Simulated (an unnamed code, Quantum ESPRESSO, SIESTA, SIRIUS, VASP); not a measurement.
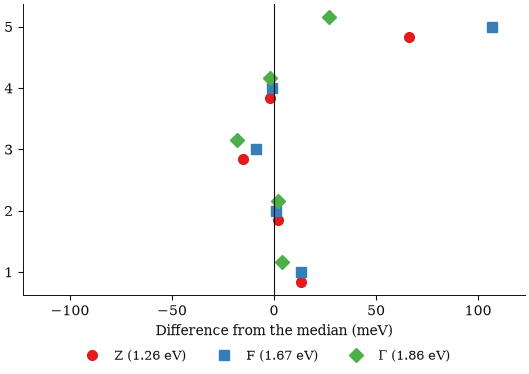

Lowest conduction level at each named k point, counted from the valence-band top at Z, for GaSe, space group R3m (No. 160), 4 atoms in the primitive cell; a = 3.774 Å, c = 26.114 Å (hexagonal axes). Five programs ran PBEsol (no spin polarisation, no spin-orbit coupling) on the same cell and 8×8×8 k mesh. The plot shows each result less the median of the plane-wave and all-electron runs, which the legend gives. In reduced coordinates of the cell that was run, Z is (0.5, 0.5, 0.5) and F is (0.5, 0.5, 0).

The programs are unnamed-code LAPW, Quantum ESPRESSO, SIESTA, SIRIUS LAPW and VASP. Which number lies farthest out, and which program is it likely to be?

Number 5, off by +107 meV at F; it is SIESTA (local basis). The numbers: 1 VASP; 2 unnamed-code LAPW; 3 Quantum ESPRESSO; 4 SIRIUS LAPW; 5 SIESTA.

The plane-wave and all-electron programs (SIRIUS LAPW, VASP, unnamed-code LAPW and Quantum ESPRESSO) agree within 28 meV at these points; their potentials differ as well, also in the shells treated as valence. SIESTA departs by up to +107 meV (at F).

```
         program          kind  valence electrons  Z (eV)  F (eV)  Γ (eV)
            VASP   plane waves                 18   1.273   1.683   1.860
    unnamed LAPW  all-electron                  –   1.262   1.671   1.858
Quantum ESPRESSO   plane waves                 50   1.245   1.661   1.838
     SIRIUS LAPW  all-electron                  –   1.258   1.669   1.854
          SIESTA   local basis                 58   1.326   1.777   1.883
```

Settings. VASP PAW PBE potentials, release 64 (Se, Ga), 500 eV cutoff, Gaussian smearing of 0.1 eV (VASP). all-electron LAPW, Fermi-Dirac smearing of 0.05 eV (unnamed code). GBRV 1.5 PBEsol, 762 eV cutoff, Fermi-Dirac smearing of 0.05 eV (Quantum ESPRESSO 7.5). all-electron FP-LAPW, Fermi-Dirac smearing of 0.05 eV (SIRIUS 7.12.0). PseudoDojo 0.4 standard (PBEsol files), Fermi-Dirac smearing of 0.05 eV (SIESTA 5.4.2).

Spin-orbit coupling is left out, which matters for Se. LDA, GGA and most meta-GGA functionals understate gaps. Most measured crystals of this composition in the Crystallography Open Database have another space group (No. 187). VASP: the PAW data sets were made with another functional. VASP: the potentials hold the d shell of Ga in the core, which widens gaps. SIESTA: the basis of atomic orbitals isn't converged, which shifts gaps and empty levels.

How long it took:

|  | unnamed code | Quantum ESPRESSO | SIESTA | SIRIUS | VASP |
| --- | --- | --- | --- | --- | --- |
| wall time | 114 s | – | – | – | – |
| run on | 2 threads | 2 cores (one MPI rank each) | 1 thread | 2 threads | 1 core |
| processor | Arm Neoverse V2 | Intel Xeon 6975P-C (Granite Rapids) | Intel Xeon 6975P-C (Granite Rapids) | Arm Neoverse V2 | Intel Xeon Platinum 8559C (Emerald Rapids) |
| launch command | `dft run input.yaml --threads 2 --pin off --max-ram 8192MiB --backend cpu --events-out ev --progress --plain --runs-dir out` | several commands | `siesta < GaSe.fdf > GaSe.out 2>&1` | `OMP_NUM_THREADS=2 sirius.scf --input=sirius_start.json --output=start.json; OMP_NUM_THREADS=2 sirius.scf --input=sirius.json --output=output.json --task=1` | `mpirun -np 1 vasp_std > vasp.out` |

Each time is that of a single run on a shared host, so it is rough. A run may also have computed things that aren't shown. The unnamed code was a development build.
